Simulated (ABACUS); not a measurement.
## Electronic-structure run of TiO (part 1 of 2)

- system: TiO (P-6m2, 2 atoms in the cell)
- method: Kohn-Sham DFT of a periodic cell, LDA, PseudoDojo NC SR 0.4.1 LDA stringent, no spin polarisation (ABACUS 3.10.1)

The structure derives from an entry of the Crystallography Open Database.

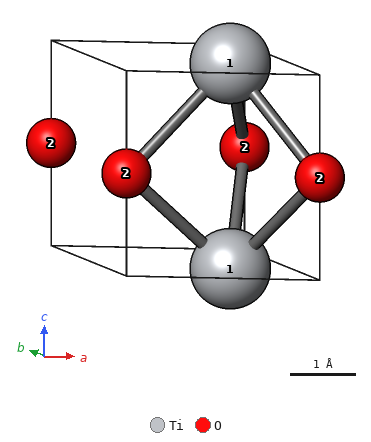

The structure (ball-and-stick view of the cell of the calculation, seen slightly off an axis; atoms are numbered from 1 in the order of the input). Near neighbours in the crystal (not all of them lie inside the picture): Ti has 6 O at 2.38 Å; O has 6 Ti at 2.38 Å.

## Input file
```python
"""ABACUS run from a structure file: ASE reads it, the script writes STRU, KPT and INPUT."""
import re
import subprocess
import spglib
from ase import Atoms
from ase.io import read
from ase.units import Bohr

atoms = read("TiO.cif")
cell, frac, numbers = spglib.standardize_cell((atoms.cell[:], atoms.get_scaled_positions(), atoms.numbers), to_primitive=True, symprec=1e-4)
atoms = Atoms(numbers=numbers, cell=cell, scaled_positions=frac, pbc=True)  # the primitive cell
atoms = atoms[(-atoms.numbers).argsort(kind="stable")]  # ABACUS lists atoms element by element
pseudo = {'Ti': 'Ti.upf', 'O': 'O.upf'}
orbital = {}
magmoms = None
kmesh = [8, 8, 6]
params = {
    'suffix': 'TiO',
    'calculation': 'scf',
    'basis_type': 'pw',
    'pseudo_dir': './',
    'symmetry': 1,
    'dft_functional': 'pz',
    'ecutwfc': 92,
    'pseudo_rcut': 7,
    'nspin': 1,
    'nbands': 19,
    'ks_solver': 'dav',
    'smearing_method': 'fd',
    'smearing_sigma': 0.00367493,
    'scf_thr': 1e-08,
    'scf_nmax': 100,
    'mixing_type': 'broyden',
    'mixing_beta': 0.7,
    'cal_force': 1,
    'cal_stress': 1,
    'out_chg': 1,
    'out_pot': 2,
    'out_elf': 1,
}

symbols = atoms.get_chemical_symbols()
elements = list(dict.fromkeys(symbols))
lines = ["ATOMIC_SPECIES"] + [f"{e} {atoms.get_masses()[symbols.index(e)]:.4f} {pseudo[e]}" for e in elements]
if orbital:
    lines += ["", "NUMERICAL_ORBITAL"] + [orbital[e] for e in elements]
lines += ["", "LATTICE_CONSTANT", f"{1 / Bohr:.10f}", "", "LATTICE_VECTORS"]
lines += [" ".join(f"{x:.10f}" for x in v) for v in atoms.cell]
lines += ["", "ATOMIC_POSITIONS", "Direct"]
for e in elements:
    lines += ["", e, "0.0", str(symbols.count(e))]
    for i, p in enumerate(atoms.get_scaled_positions(wrap=False)):
        if symbols[i] == e:
            mag = "" if magmoms is None else " mag " + " ".join(str(x) for x in (magmoms[i] if isinstance(magmoms[i], list) else [magmoms[i]]))
            lines.append(" ".join(f"{x:.10f}" for x in p) + " 1 1 1" + mag)
open("STRU", "w").write("\n".join(lines) + "\n")
open("KPT", "w").write("K_POINTS\n0\nGamma\n%d %d %d 0 0 0\n" % tuple(kmesh))
open("INPUT", "w").write("INPUT_PARAMETERS\n" + "".join(f"{k:<20s}{v}\n" for k, v in params.items()))

done = subprocess.run(['mpirun', '-np', '4', 'abacus'])
if done.returncode:
    raise SystemExit(done.returncode)
log = open("OUT.TiO/running_scf.log").read()
print("final energy (eV):", re.findall(r"FINAL_ETOT_IS (\S+)", log))
```

## File TiO.cif
```
data_TiO
_cell_length_a 3.03100000
_cell_length_b 3.03100000
_cell_length_c 3.23770000
_cell_angle_alpha 90.00000000
_cell_angle_beta 90.00000000
_cell_angle_gamma 120.00000000
_space_group_name_H-M_alt 'P-6m2'
_space_group_name_Hall 'P -6 2'
_space_group_IT_number 187
loop_
_space_group_symop_operation_xyz
'x,y,z'
'-x+y,-x,-z'
'-y,x-y,z'
'x,y,-z'
'-x+y,-x,z'
'-y,x-y,-z'
'-y,-x,-z'
'x,x-y,z'
'-x+y,y,-z'
'-y,-x,z'
'x,x-y,-z'
'-x+y,y,z'
loop_
_atom_site_label
_atom_site_type_symbol
_atom_site_symmetry_multiplicity
_atom_site_Wyckoff_symbol
_atom_site_fract_x
_atom_site_fract_y
_atom_site_fract_z
_atom_site_occupancy
Ti1 Ti 1 e 0.6666666667 0.3333333333 0.0000000000 1
O1 O 1 b 0.0000000000 0.0000000000 0.5000000000 1
```

## File INPUT
```
INPUT_PARAMETERS
suffix              TiO
calculation         scf
basis_type          pw
pseudo_dir          ./
symmetry            1
dft_functional      pz
ecutwfc             92
pseudo_rcut         7
nspin               1
nbands              19
ks_solver           dav
smearing_method     fd
smearing_sigma      0.00367493
scf_thr             1e-08
scf_nmax            100
mixing_type         broyden
mixing_beta         0.7
cal_force           1
cal_stress          1
out_chg             1
out_pot             2
out_elf             1
```

## File STRU
```
ATOMIC_SPECIES
Ti 47.8670 Ti.upf
O 15.9990 O.upf

LATTICE_CONSTANT
1.8897261258

LATTICE_VECTORS
3.0310000000 0.0000000000 0.0000000000
-1.5155000000 2.6249229989 0.0000000000
0.0000000000 0.0000000000 3.2377000000

ATOMIC_POSITIONS
Direct

Ti
0.0
1
0.6666666667 0.3333333333 0.0000000000 1 1 1

O
0.0
1
0.0000000000 0.0000000000 0.5000000000 1 1 1
```

## File KPT
```
K_POINTS
0
Gamma
8 8 6 0 0 0
```

Run on 4 threads of AMD EPYC (Zen 5), 24 GiB of memory available, shared host.

Command:
```bash
OMP_NUM_THREADS=1 python run_abacus.py > log
```

## The program's output
```
ABACUS v3.10.1

               Atomic-orbital Based Ab-initio Computation at UStc

 ------------------------------------------------------------------------------------

 READING GENERAL INFORMATION
                           global_out_dir = OUT.TiO/
                           global_in_card = INPUT
                               pseudo_dir = ./
                              orbital_dir =
                                    DSIZE = 4
                                    GSIZE = 1

 READING UNITCELL INFORMATION
                                    ntype = 2
                  lattice constant (Bohr) = 1.88973
              lattice constant (Angstrom) = 1

 READING ATOM TYPE 1
                               atom label = Ti
                      L=0, number of zeta = 1
                      L=1, number of zeta = 1
                      L=2, number of zeta = 1
             number of atom for this type = 1

 READING ATOM TYPE 2
                               atom label = O
                      L=0, number of zeta = 1
                      L=1, number of zeta = 1
                      L=2, number of zeta = 1
             number of atom for this type = 1

                        TOTAL ATOM NUMBER = 2
DIRECT COORDINATES
    atom                   x                   y                   z     mag                  vx                  vy                  vz
taud_Ti1            0.6666666667        0.3333333333        0.0000000000  0.0000        0.0000000000        0.0000000000        0.0000000000
taud_O1            0.0000000000        0.0000000000        0.5000000000  0.0000        0.0000000000        0.0000000000        0.0000000000

                          Volume (Bohr^3) = 173.834
                             Volume (A^3) = 25.7596

 Lattice vectors: (Cartesian coordinate: in unit of a_0)
               +3.031                  +0                  +0
              -1.5155            +2.62492                  +0
                   +0                  +0             +3.2377
 Reciprocal vectors: (Cartesian coordinate: in unit of 2 pi/a_0)
            +0.329924           +0.190482                  -0
                   -0           +0.380964                  -0
                   +0                  -0           +0.308861
 The esolver type has been set to : ksdft_pw

                PAO radial cut off (Bohr) = 7

 Read in pseudopotential file is Ti.upf
                     pseudopotential type = NC
          exchange-correlation functional = SLAPWNOGXNOGC
                 nonlocal core correction = 1
                        valence electrons = 12
                                     lmax = 2
                           number of zeta = 4
                     number of projectors = 6
                           L of projector = 0
                           L of projector = 0
                           L of projector = 1
                           L of projector = 1
                           L of projector = 2
                           L of projector = 2
 XC functional updated to : pz
          exchange-correlation functional = PZ
                PAO radial cut off (Bohr) = 7

 Read in pseudopotential file is O.upf
                     pseudopotential type = NC
          exchange-correlation functional = SLA PW NOGXNOGC
                 nonlocal core correction = 1
                        valence electrons = 6
                                     lmax = 2
                           number of zeta = 2
                     number of projectors = 5
                           L of projector = 0
                           L of projector = 0
                           L of projector = 1
                           L of projector = 1
                           L of projector = 2
 XC functional updated to : pz
          exchange-correlation functional = PZ
     initial pseudo atomic orbital number = 14

 SETUP THE ELECTRONS NUMBER
            electron number of element Ti = 12
      total electron number of element Ti = 12
             electron number of element O = 6
       total electron number of element O = 6
            AUTOSET number of electrons:  = 18
                           occupied bands = 9
                                   NBANDS = 19
                                   NLOCAL = 18

%%%%%%%%%%%%%%%%%%%%%%%%%%%%%%%%%%%%%%%%%%%%%%%%%%%%%%%%%%%%%%%%%%%%%%%%%%%%%%%%%%%%%%%%%%%%%%%%%%%%%%%%%%
 Warning: the number of valence electrons in pseudopotential > 4 for Ti: [Ar] 3d2 4s2
 Pseudopotentials with additional electrons can yield (more) accurate outcomes, but may be less efficient.
 If you're confident that your chosen pseudopotential is appropriate, you can safely ignore this warning.
%%%%%%%%%%%%%%%%%%%%%%%%%%%%%%%%%%%%%%%%%%%%%%%%%%%%%%%%%%%%%%%%%%%%%%%%%%%%%%%%%%%%%%%%%%%%%%%%%%%%%%%%%%

 SETUP THE PLANE WAVE BASIS
 energy cutoff for charge/potential (unit:Ry) = 368
            fft grid for charge/potential = [ 36, 36, 40 ]
                        fft grid division = [ 1, 1, 1 ]
        big fft grid for charge/potential = [ 36, 36, 40 ]
                                     nbxx = 12960
                                     nrxx = 12960

 SETUP PLANE WAVES FOR CHARGE/POTENTIAL
                    number of plane waves = 20851
                         number of sticks = 847

 PARALLEL PW FOR CHARGE/POTENTIAL
     PROC   COLUMNS(POT)             PW
        1            211           5213
        2            211           5213
        3            213           5213
        4            212           5212
 --------------- sum -------------------
        4            847          20851
                            number of |g| = 954
                                  max |g| = 33.2743
                                  min |g| = 0

----------- Double Check Mixing Parameters Begin ------------
mixing_type: broyden
mixing_beta: 0.7
mixing_gg0: 1
mixing_gg0_min: 0.1
mixing_ndim: 8
----------- Double Check Mixing Parameters End ------------

 LATTICE VECTORS: (CARTESIAN COORDINATE: IN UNIT OF A0)
               +3.031                  +0                  +0
              -1.5155            +2.62492                  +0
                   +0                  +0             +3.2377
                       right hand lattice = 1
                                   NORM_A = 3.031
                                   NORM_B = 3.031
                                   NORM_C = 3.2377
                           ALPHA (DEGREE) = 90
                           BETA  (DEGREE) = 90
                           GAMMA (DEGREE) = 120

 The lattice vectors have been changed (STRU_SIMPLE.cif)

(for optimal symmetric configuration:)
                             BRAVAIS TYPE = 4
                     BRAVAIS LATTICE NAME = 04. Hexagonal cell
                                    ibrav = 4
                                    IBRAV = 4
                                  BRAVAIS = HEXAGONAL CELL
                       LATTICE CONSTANT A = 3.031
                                C/A RATIO = 1.0682
Original cell was already a primitive cell.
                        ROTATION MATRICES = 24
              PURE POINT GROUP OPERATIONS = 12
                   SPACE GROUP OPERATIONS = 12
                                       C2 = 3
                                       C3 = 2
                                       C4 = 0
                                       C6 = 0
                                       S1 = 4
                                       S3 = 2
                                       S4 = 0
                                       S6 = 0
                              POINT GROUP = D_3h
                                       C2 = 3
                                       C3 = 2
                                       C4 = 0
                                       C6 = 0
                                       S1 = 4
                                       S3 = 2
                                       S4 = 0
                                       S6 = 0
               POINT GROUP IN SPACE GROUP = D_3h

 SETUP K-POINTS
                                    nspin = 1
                   Input type of k points = Monkhorst-Pack(Gamma)
                                   nkstot = 384
                       right hand lattice = 1
(for reciprocal lattice: )
                             BRAVAIS TYPE = 4
                     BRAVAIS LATTICE NAME = 04. Hexagonal cell
                                    ibrav = 4
                       right hand lattice = 1
(for k-lattice: )
                             BRAVAIS TYPE = 4
                     BRAVAIS LATTICE NAME = 04. Hexagonal cell
                                    ibrav = 4
                       right hand lattice = 1
                        ROTATION MATRICES = 24
                               nkstot_ibz = 40
K-POINTS REDUCTION ACCORDING TO SYMMETRY
     IBZ    DIRECT_X    DIRECT_Y    DIRECT_Z  WEIGHT  ibz2bz
       1  0.00000000  0.00000000  0.00000000  0.0026       0
       2 -0.12500000  0.12500000  0.00000000  0.0156       1
       3 -0.25000000  0.25000000  0.00000000  0.0156       2
       4 -0.37500000  0.37500000  0.00000000  0.0156       3
       5  0.50000000  0.50000000  0.00000000  0.0078       4
       6 -0.12500000  0.25000000  0.00000000  0.0156       9
       7 -0.25000000  0.37500000  0.00000000  0.0312      10
       8  0.50000000  0.37500000  0.00000000  0.0312      11
       9  0.50000000  0.25000000  0.00000000  0.0156      18
      10  0.37500000  0.37500000  0.00000000  0.0156      19
      11  0.00000000  0.00000000  0.16666667  0.0052      64
      12 -0.12500000  0.12500000  0.16666667  0.0312      65
      13 -0.25000000  0.25000000  0.16666667  0.0312      66
      14 -0.37500000  0.37500000  0.16666667  0.0312      67
      15  0.50000000  0.50000000  0.16666667  0.0156      68
      16 -0.12500000  0.25000000  0.16666667  0.0312      73
      17 -0.25000000  0.37500000  0.16666667  0.0625      74
      18  0.50000000  0.37500000  0.16666667  0.0625      75
      19  0.50000000  0.25000000  0.16666667  0.0312      82
      20  0.37500000  0.37500000  0.16666667  0.0312      83
      21  0.00000000  0.00000000  0.33333333  0.0052     128
      22 -0.12500000  0.12500000  0.33333333  0.0312     129
      23 -0.25000000  0.25000000  0.33333333  0.0312     130
      24 -0.37500000  0.37500000  0.33333333  0.0312     131
      25  0.50000000  0.50000000  0.33333333  0.0156     132
      26 -0.12500000  0.25000000  0.33333333  0.0312     137
      27 -0.25000000  0.37500000  0.33333333  0.0625     138
      28  0.50000000  0.37500000  0.33333333  0.0625     139
      29  0.50000000  0.25000000  0.33333333  0.0312     146
      30  0.37500000  0.37500000  0.33333333  0.0312     147
[... 10 further k points ...]

                               nkstot now = 40
[... K-POINTS DIRECT COORDINATES: 40 rows ...]

           k-point number in this process = 40
       minimum distributed K point number = 40
[... stars of the k points ...]

[... K-POINTS CARTESIAN COORDINATES: 40 rows ...]

[... K-POINTS DIRECT COORDINATES: 40 rows ...]

 SETUP PLANE WAVES FOR WAVE FUNCTIONS
     energy cutoff for wavefunc (unit:Ry) = 92
              fft grid for wave functions = [ 36, 36, 40 ]
                    number of plane waves = 3693
                         number of sticks = 253

 PARALLEL PW FOR WAVE FUNCTIONS
     PROC   COLUMNS(POT)             PW
        1             63            923
        2             63            923
        3             64            926
        4             63            921
 --------------- sum -------------------
        4            253           3693

 SETUP NONLOCAL PSEUDOPOTENTIALS IN PLANE WAVE BASIS
 Ti non-local projectors:
 projector 1 L=0
 projector 2 L=0
 projector 3 L=1
 projector 4 L=1
 projector 5 L=2
 projector 6 L=2
 O non-local projectors:
 projector 1 L=0
 projector 2 L=0
 projector 3 L=1
 projector 4 L=1
 projector 5 L=2
      TOTAL NUMBER OF NONLOCAL PROJECTORS = 31

 Init Non-Local PseudoPotential table :
 Init Non-Local-Pseudopotential done.
```
